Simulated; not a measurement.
A periodic structure is given below.

```cif
data_structure
_symmetry_space_group_name_H-M 'P 1'
_symmetry_Int_Tables_number 1
_cell_length_a 7.1119
_cell_length_b 10.7683
_cell_length_c 5.0342
_cell_angle_alpha 90.000
_cell_angle_beta 134.095
_cell_angle_gamma 90.000
_cell_volume 276.89
loop_
_atom_site_label
_atom_site_type_symbol
_atom_site_fract_x
_atom_site_fract_y
_atom_site_fract_z
_atom_site_occupancy
Ca1 Ca 0.00000 0.62462 0.75000 1
Ca2 Ca 0.50000 0.87538 0.25000 1
Mo1 Mo 0.50000 0.62630 0.75000 1
Mo2 Mo 0.00000 0.87370 0.25000 1
O1 O 0.24135 0.96451 0.32521 1
O2 O 0.75865 0.96451 0.17479 1
O3 O 0.25865 0.53549 0.67479 1
O4 O 0.74135 0.53549 0.82521 1
O5 O 0.33383 0.71451 0.34036 1
O6 O 0.66617 0.71451 0.15964 1
O7 O 0.16617 0.78549 0.65964 1
O8 O 0.83383 0.78549 0.84036 1
Ca3 Ca 0.50000 0.12462 0.75000 1
Ca4 Ca 0.00000 0.37538 0.25000 1
Mo3 Mo 0.00000 0.12630 0.75000 1
Mo4 Mo 0.50000 0.37370 0.25000 1
O9 O 0.74135 0.46451 0.32521 1
O10 O 0.25865 0.46451 0.17479 1
O11 O 0.75865 0.03549 0.67479 1
O12 O 0.24135 0.03549 0.82521 1
O13 O 0.83383 0.21451 0.34036 1
O14 O 0.16617 0.21451 0.15964 1
O15 O 0.66617 0.28549 0.65964 1
O16 O 0.33383 0.28549 0.84036 1
```

Interpret the file: composition, symmetry and coordination.

Answer. The material is CaMoO4. The structure has C2/c (No. 15) symmetry and a base-centred monoclinic lattice. The cell has 24 atoms, namely 4 Ca, 4 Mo, 16 O. The polyhedra are MoO4 tetrahedra; they share no atoms with one another. Each Ca atom is coordinated by eight O at 2.31 to 2.36 Å. Mo is linked to four O in a tetrahedral arrangement at 1.77 to 1.78 Å. O is coordinated by two Ca and one Mo (2.31 to 2.36 Å to Ca, 1.77 to 1.78 Å to Mo). With all bonds counted the structure is a three-dimensional framework. Leaving out the bonds to Ca, what remains is separate MoO4 groups.

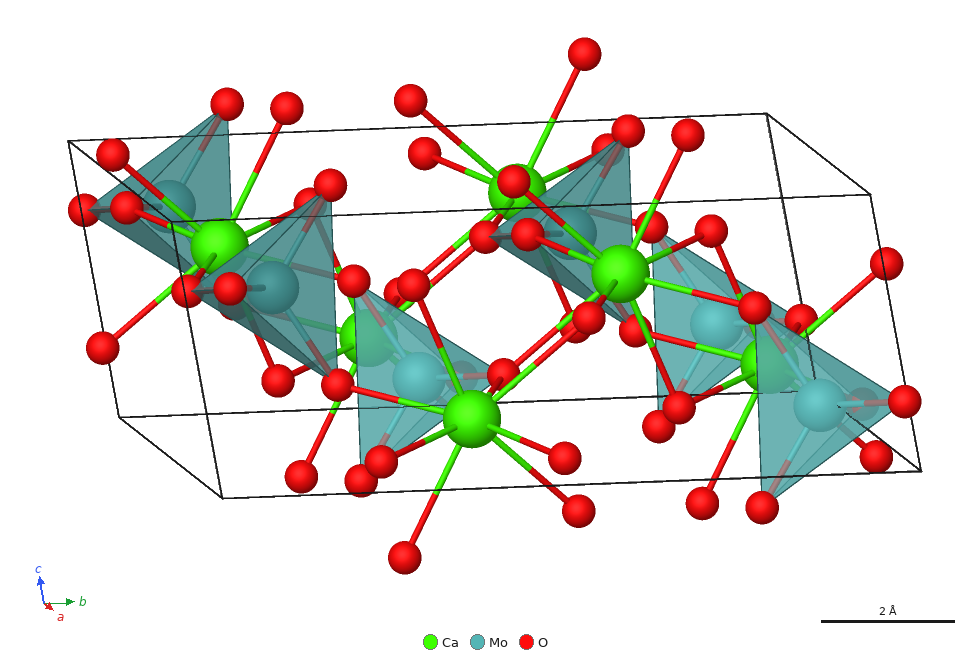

This polyhedral model is shown slightly off an axis. The frame is the conventional unit cell; atoms at its boundary are shown with their periodic copies. Some atoms of the next cells are drawn as well. Colours: calcium green, molybdenum teal, oxygen red.

The model was built from a measured structure from the Crystallography Open Database. The atoms were relaxed in a fixed cell with DFT, PBE, plane-wave PAW, scalar-relativistic, frozen cores.

At this level of theory the cell isn't at rest (compressed, at 16 GPa), so its distances can differ from those at equilibrium, the more so the softer the solid.

Timing: the run behind this (12 atoms in its input) took 2.8 min of wall time on one thread of AMD EPYC (Zen 3), with a peak memory of 0.54 GiB. The command was `dft run input.yaml --threads 1 --pin off --max-ram 3072MiB --backend cpu --events-out ev --progress --plain --runs-dir out`. The host was shared, so the time is rough. The program was a development build.
